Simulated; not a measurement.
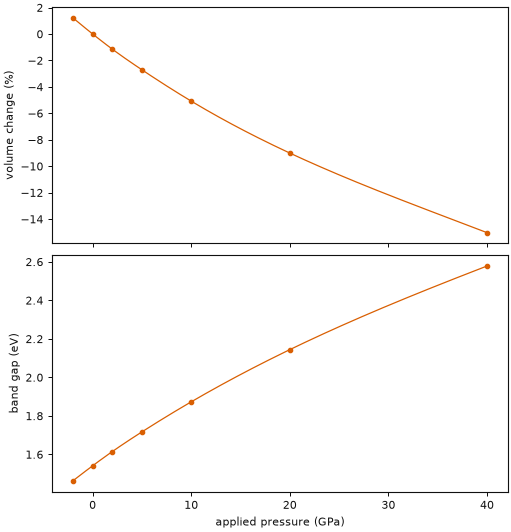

The plot gives the computed volume change and band gap against applied pressure for GaN, space group F-43m (No. 216).

The given structure:
```
Ga N
1.0
     0.00000    2.27420    2.27420
     2.27420    0.00000    2.27420
     2.27420    2.27420    0.00000
Ga N
1 1
Direct
  0.00000 0.00000 0.00000
  0.75000 0.75000 0.75000
```

Computed with an electronic-structure code: volume, enthalpy and cell of a crystal along a series of hydrostatic pressures at zero temperature, keeping its symmetry; changes are against the given cell; the k mesh follows the cell and the gap; plane waves with PAW datasets, Γ-centred k mesh. Level: PBE, no spin polarisation.

- wave cutoff: 420 eV
- occupations: Gaussian
- k mesh at zero pressure: 10×10×10
- smearing width at zero pressure: 0.02 eV

### What does the volume change do across the range?

It falls from 1.22 % at applied pressure −2 GPa to −15.03 % at 40 GPa.

### How does the band gap respond?

It stays open and runs from 1.463 eV at applied pressure −2 GPa to 2.578 eV at 40 GPa.

Cost: 7 timed runs behind this (inputs of 2 atoms) took 5.1 to 12 s of wall time each (median 6.8 s), on one thread of Arm Neoverse V2. Among them: PBE cell relaxation, 12 s. The hosts were shared, so the times are rough. The program was a development build.
